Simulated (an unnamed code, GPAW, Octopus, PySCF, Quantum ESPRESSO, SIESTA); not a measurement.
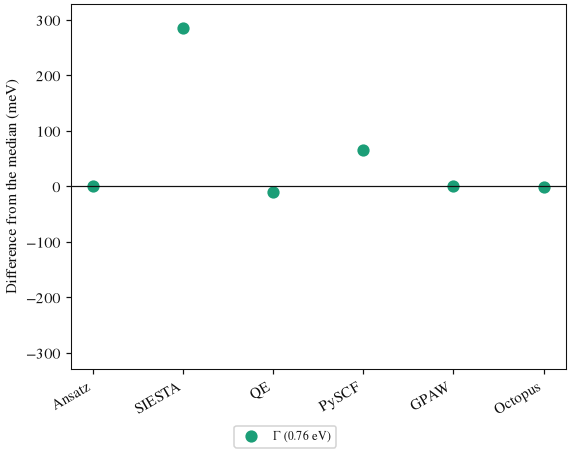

Lowest conduction level at Γ, counted from the valence-band top at Γ, for zincblende CdTe, space group F-43m (No. 216), 2 atoms in the primitive cell; cubic a = 6.410 Å. Six programs ran PBEsol (no spin polarisation, no spin-orbit coupling) on the same cell and 7×7×7 k mesh. The plot shows each result less the median of the plane-wave and real-space runs, which the legend gives.

How well do the programs agree?

The plane-wave and real-space programs (unnamed code, Octopus, Quantum ESPRESSO and GPAW) agree within 10 meV at this point; their potentials differ as well, also in the shells treated as valence. PySCF departs by +66 meV (at Γ) and SIESTA departs by +286 meV (at Γ).

| program | kind | valence electrons | Γ (eV) |
| --- | --- | --- | --- |
| unnamed code | plane waves | 36 | 0.757 |
| SIESTA | local basis | 36 | 1.042 |
| Quantum ESPRESSO | plane waves | 18 | 0.747 |
| PySCF | local basis | 18 | 0.822 |
| GPAW | plane waves | 18 | 0.757 |
| Octopus | real-space grid | 36 | 0.756 |

Settings. Unnamed-code PAW, 420 eV cutoff, Fermi-Dirac smearing of 0.05 eV (unnamed code). PseudoDojo 0.4 standard (PBEsol files), Fermi-Dirac smearing of 0.05 eV (SIESTA). GBRV 1.5 PBEsol, 612 eV cutoff, Fermi-Dirac smearing of 0.05 eV (Quantum ESPRESSO). DZVP-MOLOPT-SR/GTH-PBE (potentials made for PBE), 7×7×7 k mesh in the self-consistent step, Fermi-Dirac smearing of 0.05 eV (PySCF 2.14.0). PAW data sets generated in the run's folder for this functional, 600 eV cutoff, Fermi-Dirac smearing of 0.05 eV (GPAW 26.7.0). pseudodojo_pbesol (PseudoDojo 0.4, PBEsol), Fermi-Dirac smearing of 0.05 eV (Octopus 16.4).

Spin-orbit coupling is left out, which matters for Te. LDA, GGA and most meta-GGA functionals understate gaps. PySCF and SIESTA: the basis of atomic orbitals isn't converged, which shifts gaps and empty levels. The unnamed code: the PAW data sets were made with another functional. PySCF: the potentials were made for another functional.

Wall time with 2 atoms in the input: PBEsol band structure in the unnamed code, 8.6 s on 2 threads. The hosts were shared, so times are rough. The unnamed code was a development build. Quantum ESPRESSO was version 7.5.
